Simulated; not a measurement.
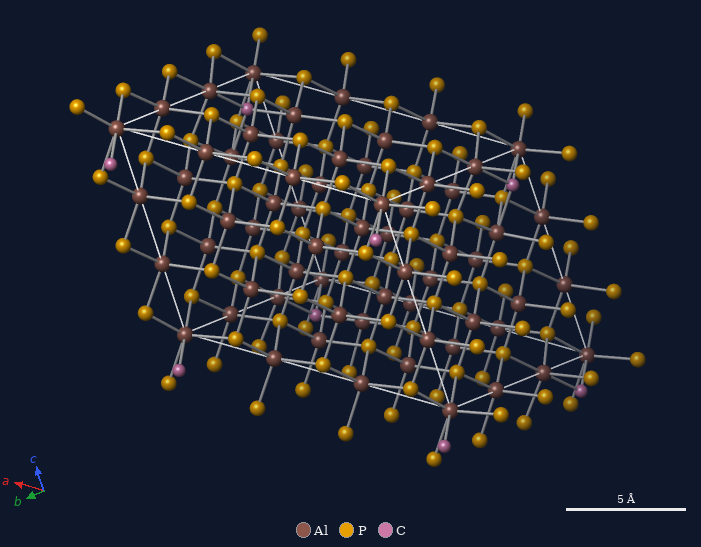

A ball-and-stick picture of a crystal structure, seen from a general direction. The simulation cell is drawn as a box. A few atoms beyond the faces are included.

Caption:

The structure is one of Al27P27C. It is face-centred cubic, space group F-43m (No. 216). With Z = 1, the cell contains 27 Al, 27 P, 1 C. P sits among four Al in a tetrahedral arrangement at about 2.4 to 2.5 Å. About every C there are four Al in a tetrahedral arrangement at about 2.3 Å. Numbers of contacts at bonding distance: Al 4 to 5 (mean 4.1). The bonds build a three-dimensional framework.

The model was built from a structure listed in the Materials Project, repeated into a supercell with a point defect put in. The atoms were relaxed in a fixed cell with the program, DFT PBE, scalar-relativistic, plane waves, PAW.

Run time: the PBE relaxation behind this (55 atoms in its input) took 17 s of wall time on 4 threads of Arm Neoverse V2, with a peak memory of 1 GiB. The host was shared with other jobs. The program was a development build.
